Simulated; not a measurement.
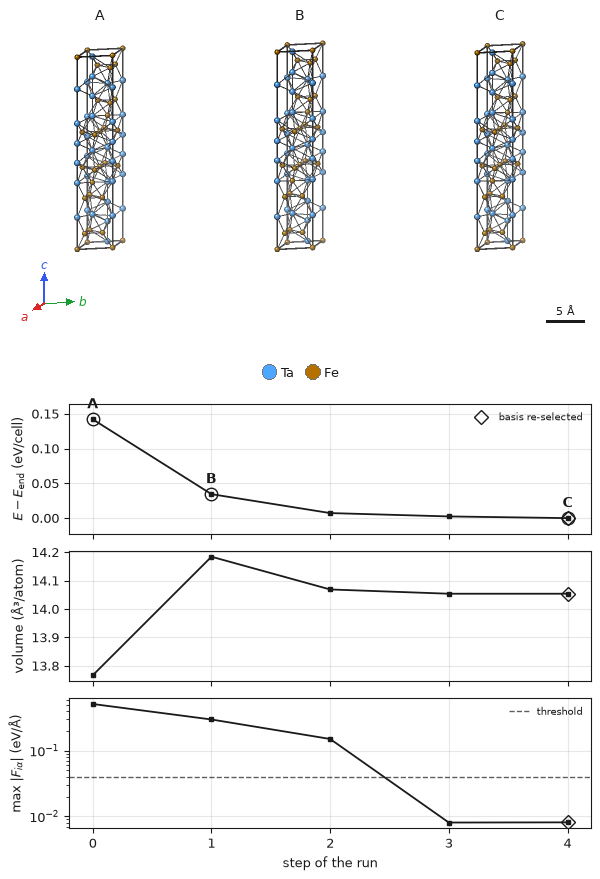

Frames of a relaxation of crystalline Ta$_{6}$Fe$_{7}$ (built on the database_166 type) (coarse preliminary run), marked on the history of the run. The picture is a ball-and-stick view of the conventional cell (3 times the calculation's cell), seen slightly off an axis. Lengths and directions refer to the drawn axes.

Case: structure listed in a database for this formula (R-3m, No. 166).

Level of theory: DFT PBE, scalar-relativistic, plane waves, PAW. Set-up: plane-wave cutoff 420 eV; k-point mesh 6 × 6 × 6; occupations gaussian; smearing width 0.1 eV; collinear spin; cell and atoms relaxed; force threshold 0.04 eV/Å; at most 70 steps.

> What happens along the run?

The largest moves relative to the cell, 0.049 Å, are those of Ta atoms. Largest moves by element: Ta 0.049 Å, Fe 0.016 Å. Cell: a = b 4.862 → 4.859 Å (−0.1 %), c 26.223 → 26.810 Å (+2.2 %). Volume +2.1 %. Near-neighbour distances that change, for instance: Fe–Ta 2.686 → 2.757 Å, Fe–Ta 2.797 → 2.858 Å, Fe–Ta 2.771 → 2.815 Å, Ta–Ta 2.728 → 2.771 Å. The space group stays R-3m (No. 166). After 3 accepted moves (4 points after the start) the energy has fallen by 0.142 eV per cell of the calculation. Largest force component: 0.51 eV/Å at the start, 0.0081 eV/Å at the end. The pressure goes from 4.83 to −0.02 GPa. At 1 point the geometry stayed and the basis and grid were re-selected for the new cell (energy shift of 2.4 meV per cell of the calculation at most each time). From step 0 to 1: Ta atoms move most (0.04 Å), volume +3.0 %, energy −0.108 eV per cell of the calculation. From step 1 to 4: Ta atoms move most (0.02 Å), volume −0.9 %, energy −34.5 meV per cell of the calculation.

Time and hardware: the PBE cell relaxation behind this (13 atoms in its input) took 3.7 min of wall time on 4 threads of AMD EPYC 7R43 (Zen 3), with a peak memory of 1.6 GiB. Launch command: `dft run input.yaml --threads 4 --pin off --max-ram 10240MiB --backend cpu --events-out ev --progress --plain --runs-dir out`. The host was shared with other jobs. The program was a development build.
